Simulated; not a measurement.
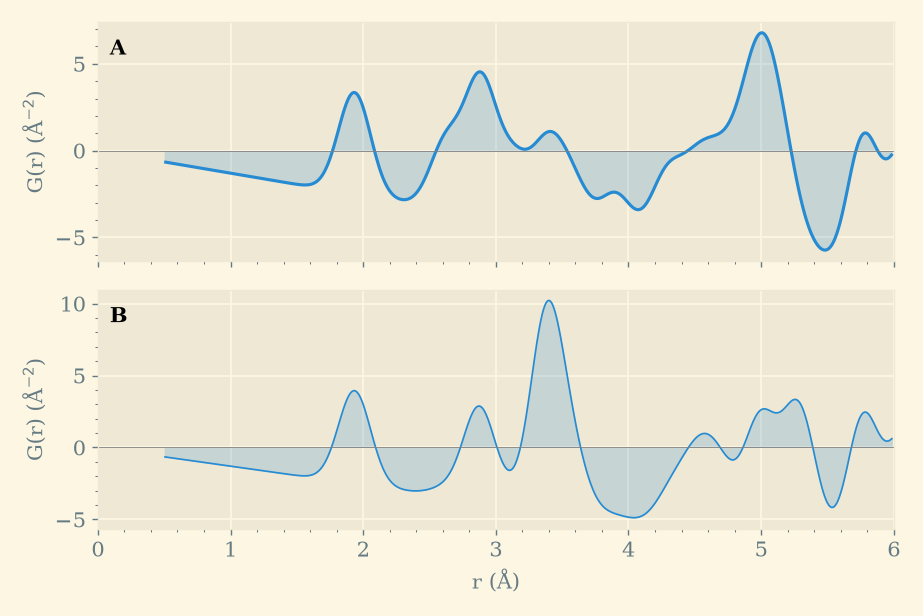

Two calculated pair distribution functions of the same structure of Co3O4, one with X-ray weights (atomic numbers) and one with neutron weights (tabulated coherent scattering lengths, natural isotope mix where the element has one), both with peak width σ = 0.12 Å. It is based on the input geometry of an electronic-structure calculation (not necessarily at equilibrium).

**Tell the X-ray curve from the neutron curve.**

Curve A is the neutron PDF and B the X-ray PDF. The weight that changes most is that of O–O (first at 2.63 Å): 0.08 for X-rays, 0.57 for neutrons.

**Give the weight with which each partial g(r) enters the total (Faber–Ziman weights, summing to 1).**

```
 pair  X-ray  neutron
Co–Co   0.51     0.06
 Co–O   0.41     0.37
  O–O   0.08     0.57
```

Scattering lengths used: Co 2.49 fm, O 5.80 fm.

Cost: the run behind this (14 atoms in its input) took 9.2 s (wall time) on 2 threads of Arm Neoverse V1, with a peak memory of 0.5 GiB. The host was shared with other jobs. The program was a development build.
